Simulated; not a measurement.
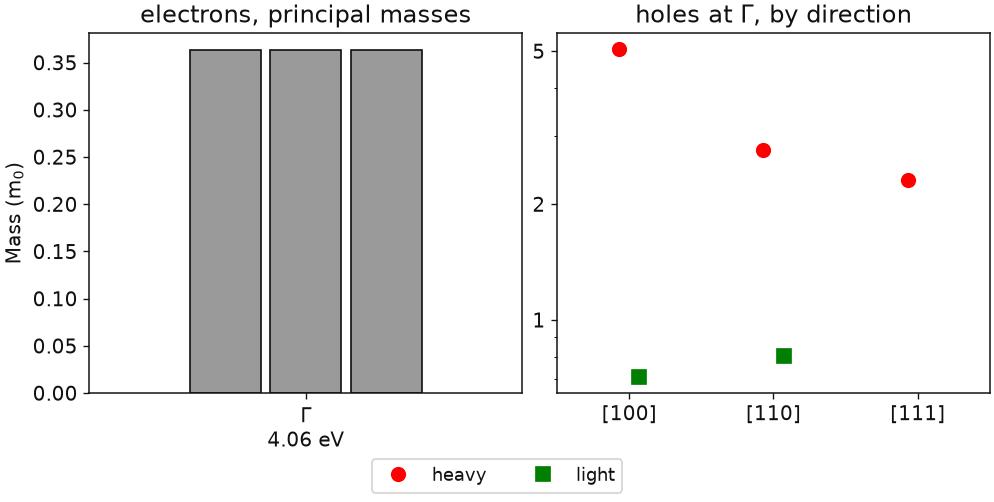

Effective masses at the band extrema of rocksalt RbBr, space group Fm-3m (No. 225), 2 atoms in the primitive cell, in a cell relaxed beforehand (cubic a = 6.850 Å), in units of the free-electron mass, from finite differences of the levels. Left, the three principal masses of each conduction valley, with its energy above the valence top; right, the masses of the bands that meet at the valence top. The light hole along [111] is left out. Each mass comes from the mean inverse mass of a pair of spin states, which spin-orbit coupling splits away from the extremum where the crystal has no centre of inversion.

Computed with an electronic-structure code: PBEsol, all-electron LAPW, spin-orbit coupling, no magnetisation, 6×6×6 k mesh.

Hole masses: heavy 5.06 and light 0.712 along [100], heavy 2.32 along [111].

Estimate the light-hole mass along [111] from the Luttinger form.

Along [100] the inverse masses are γ1 ∓ 2γ2, so γ1 = 0.80 and γ2 = 0.30. Along [111] they are γ1 ∓ 2γ3 and add up to 2γ1, which gives a light mass of 0.854. The run gives 0.854, and γ3 = 0.18.

What are the masses of the lowest valley?

It lies at Γ, 4.06 eV above the valence top, and is isotropic with m* = 0.363.

Not shown: a further valence band at Γ, 0.502 eV under the top.

LDA, GGA and most meta-GGA functionals understate gaps. An understated gap makes light masses too light.

Cost: the run behind this (2 atoms in its input) took 14 s of wall time on one thread of Intel Xeon 6975P-C (Granite Rapids), with a peak memory of 0.39 GiB. The command was `dft run input.yaml --threads 1 --pin off --max-ram 3072MiB --backend cpu --events-out ev --progress --plain --runs-dir out`. The host was shared, so the time is rough. The program was a development build.
